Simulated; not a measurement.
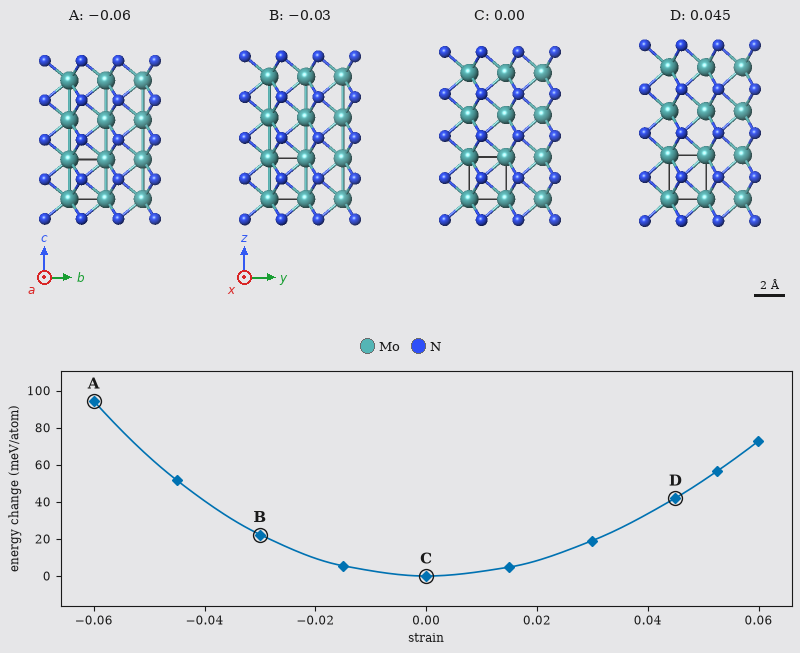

A crystal of MoN (P-6m2): the cell is strained along z alone, with the atoms kept at their fractional coordinates. x, y and z are the Cartesian axes of the input. The lettered frames are marked on the plot. Style: ball-and-stick. Shown: the cell of the calculation, repeated 2 × 2 × 3 with one cell outlined, along the a axis.

Computed with an electronic-structure code, DFT PBE, scalar-relativistic, plane waves, PAW. Settings: plane-wave cutoff 420 eV; k-point mesh 24 × 24 × 22; occupations gaussian; smearing width 0.15 eV; no spin polarisation. Energies (free energies at the smearing named) are counted from the relaxed crystal.

Question: Read off the main features of the energy profile.

Answer: The lowest computed point lies at the strain 0.00 (0.0 meV/atom). The curvature at zero strain, (1/V) d²E/dε², is about 730 GPa; it is C₃₃ with clamped ions. The distortion keeps the space group P-6m2. At the strain −0.06 the cell of the drawing goes c 2.848 → 2.677 Å.

Time and hardware: 10 of the runs behind this (PBE single point; inputs of 2 atoms) took 19 to 26 s of wall time each (median 19 s), on one thread of Arm Neoverse V1. The hosts were shared, so the times are rough. The program was a development build.
